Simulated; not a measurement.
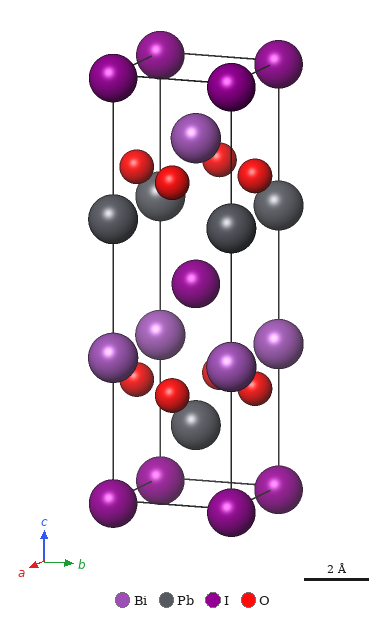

Spheres-only representation of a periodic structure, projected slightly off an axis. The frame is the conventional unit cell; atoms at its boundary are shown with their periodic copies.

BiPbIO$_{2}$, space group I4mm (No. 107), a = 4.017 Å, b = 4.017 Å, c = 13.682 Å, α = 90.00°, β = 90.00°, γ = 90.00°. The initial geometry was a structure listed in the Materials Project. Earlier steps of the study, as a rule a relaxation of our own, may have changed the cell and positions, so they can lie some per cent off the listed ones. The program was used for an electronic-structure calculation on it.

This one geometry was computed with an electronic-structure code (DFT, plane waves, PAW) at six levels of theory: r2SCAN, LC-wPBE, PBE0, HSE06, PBE and dielectric-dependent PBE0 (fraction 1/eps_inf of PBE).

Question: Which level gives the highest pressure at this volume, and what does that say about its equilibrium volume?

Answer: Highest: PBE (3.4 GPa), which points to the largest equilibrium volume. Lowest, with the smallest volume: LC-wPBE (-1.5 GPa). Levels within 0.5 GPa of each other can't be told apart.

Question: How does the band gap change with the level of theory?

Answer: PBE: a gap of 1.79 eV, indirect; r2SCAN: a gap of 2.15 eV, indirect; dielectric-dependent PBE0 (fraction 1/eps_inf of PBE): a gap of 2.56 eV, indirect; HSE06: a gap of 2.57 eV, indirect; PBE0: a gap of 3.23 eV, indirect; LC-wPBE: a gap of 7.00 eV, indirect.

Question: Collect the results in a table.

Answer:
| level | cutoff (eV) | k-mesh of the run's cell | gap (eV) | pressure (GPa) |
| --- | --- | --- | --- | --- |
| r2SCAN | 500 | 10×10×10 | 2.15 | 1.2 |
| LC-wPBE | 420 | 6×6×6 | 7.00 | -1.5 |
| PBE0 | 420 | 6×6×6 | 3.23 | 0.4 |
| HSE06 | 420 | 6×6×6 | 2.57 | 0.5 |
| PBE | 420 | 10×10×10 | 1.79 | 3.4 |
| dielectric-dependent PBE0 (fraction 1/eps_inf of PBE) | 420 | 6×6×6 | 2.56 | 1.8 |

Gaps are taken on the k-mesh, the band path or extra points of each run.

Time and hardware: 6 timed runs behind this (inputs of 5 atoms) took 7.4 s to 4.4 min of wall time each (median 3.2 min), on 4 threads of Intel Xeon 6975P-C (Granite Rapids). Of these: PBE band structure, 7.4 s; r2SCAN single point, 12 s; LC-wPBE single point, 2.5 min; HSE06 single point, 4 min; PBE0 single point, 4.4 min. Launch command: `dft run input.yaml --threads 4 --pin off --max-ram 5529MiB --backend cpu --events-out ev --progress --plain --runs-dir out`. The times give a sense of scale, and aren't a controlled comparison. The hosts were shared, so the times are rough. The program was a development build.
